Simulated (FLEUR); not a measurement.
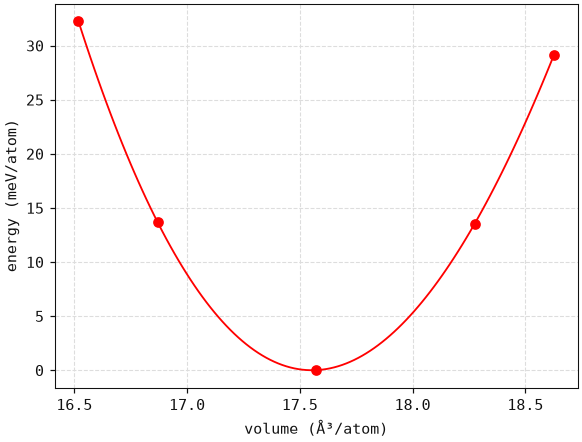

The plot gives the computed energy against volume.

Calculation (FLEUR MaX-R8.1 (later development tree)): all-electron LAPW DFT, no spin polarisation; energies at scaled volumes of the given cell, shape and fractions fixed, counted from the fit's minimum, third-order Birch-Murnaghan fit. Level: r2SCAN.

For which of these solids was it computed?
A. Ta, P6_3/mmc (No. 194)
B. ZrC, P6_3/mmc (No. 194)
C. TaTi, Cmmm (No. 65)

C, TaTi: energy from 0.00 meV/atom to 32.27 meV/atom, V0 17.55 Å³/atom, B0 155 GPa. The others give: ZrC, energy from 0.89 meV/atom to 40.93 meV/atom, V0 13.04 Å³/atom, B0 227 GPa; Ta, energy from 4.24 meV/atom to 65.33 meV/atom, V0 18.45 Å³/atom, B0 195 GPa.

For Ta, limits of the calculation: shape and atomic fractions are frozen while scaling, which makes layered, chain and framework solids too stiff.

For TaTi, limits of the calculation: shape and atomic fractions are frozen while scaling, which makes layered, chain and framework solids too stiff.

For ZrC, limits of the calculation: shape and atomic fractions are frozen while scaling, which makes layered, chain and framework solids too stiff.
